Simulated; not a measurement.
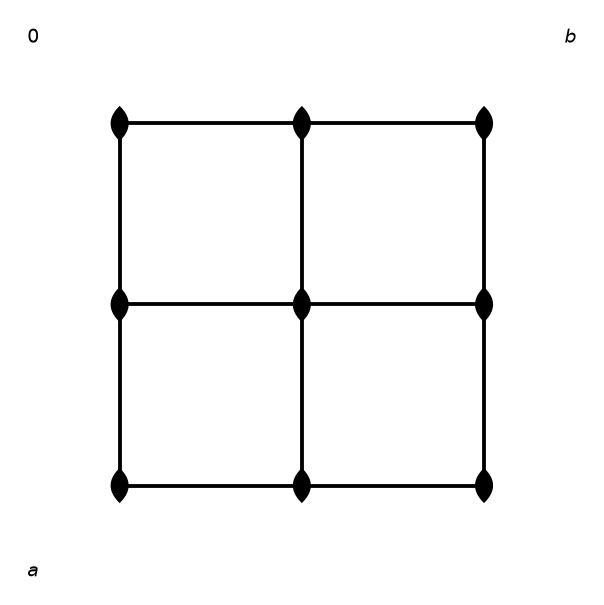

Symmetry elements of a space group, projected down c, computed from the operations of a computed or model structure of composition InGaAsP.

Graphical symbols as in the International Tables (origin upper left, heights as fractions; handed screw axes are marked by their printed symbols).

Q: Identify the space group.

A: No. 25, Pmm2; primitive orthorhombic, point group mm2, 4 general positions a cell.

Q: List the elements shown.

A: 2 axes along c at (0, 0), (0, 1/2), (1/2, 0), (1/2, 1/2); mirror planes normal to a, at x = 0, 1/2; mirror planes normal to b, at y = 0, 1/2. Heights repeat every half period; positions are (a, b) fractions, modulo 1.

Q: Write the general positions (in any order).

A: x, y, z; −x, −y, z; −x, y, z; x, −y, z

Run time: the PBEsol cell relaxation behind this (8 atoms in its input) took 6 min of wall time on one thread of Arm Neoverse V1, with a peak memory of 0.7 GiB. The host was shared, and the program was a development build.
